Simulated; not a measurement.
CO$_{2}$

Input

```
crystal:
  lattice:
    - [-1.974727, 1.974727, 3.014058]
    - [1.974727, -1.974727, 3.014058]
    - [1.974727, 1.974727, -3.014058]
  atoms:
    - { symbol: O, position: [0.875, 0.959798, 0.584798] }
    - { symbol: O, position: [0.375, 0.290202, 0.415202] }
    - { symbol: O, position: [0.040202, 0.625, 0.915202] }
    - { symbol: O, position: [0.709798, 0.125, 0.084798] }
    - { symbol: C, position: [0.0, 0.0, 0.0] }
    - { symbol: C, position: [0.75, 0.25, 0.5] }
hamiltonian:
  xc: pbe
  pseudopotentials: { kind: paw }
  dispersion: d4
kpoints:
  mp_grid: { grid: [9, 9, 9] }
scf:
  occupations: { method: fermi_dirac, width: 0.05 }
output:
  forces: true
  stress: true
  write_density: true
  write_potential: true
  elf: true
  volumetric_format: npy
relax:
  f_tol: 0.01
  max_steps: 40
  cell: { stress_tol: 0.05 }
```

Launched as:

```sh
dft run input.yaml --threads 2 --pin off --max-ram 5632MiB --backend cpu --events-out ev --progress --plain --runs-dir out
```

Below, planes, directions and counts refer to the conventional cell (a = 3.93 Å, b = 3.93 Å, c = 5.97 Å, α = 90.00°, β = 90.00°, γ = 90.00°).

The fields are those of the run's last geometry, not of the input's.

Space group I-42d; a cell that goes back to a database of computed crystals (as listed there, or changed since), not necessarily the ambient phase.

All numbers below come from Kohn-Sham DFT of a periodic cell, PBE with D4, built-in PAW.

### What can the converged valence pseudo-density and electron localisation function tell about the bonding?

C–O (1.40 Å): ρ is about 2.2 e/Å³ halfway; the ELF peaks at about 0.85 between the atoms (a polar covalent bond).

### Metal or insulator at this level of theory?

It is gapped, with a Kohn–Sham gap of 7.7 eV on the k-point mesh (the band edges may lie off the mesh, which would make the gap smaller).

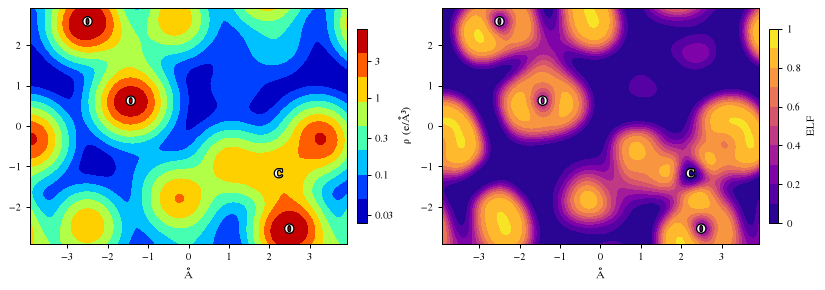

Computed valence pseudo-density and electron localisation function on the (111) plane of the conventional cell, in this order. Atoms just off the plane (O, 0.4 Å away and C, 0.5 Å away) can leave unmarked features too.

The density is the valence pseudo-density of a PAW calculation; it isn't the true density close to the nuclei.

The PBE+D4 cell relaxation behind this (6 atoms in its input) needed 14 s of wall time on 2 threads of Intel Xeon 6975P-C (Granite Rapids), with a peak memory of 0.43 GiB. The host was shared, so the time is rough. The program was a development build.
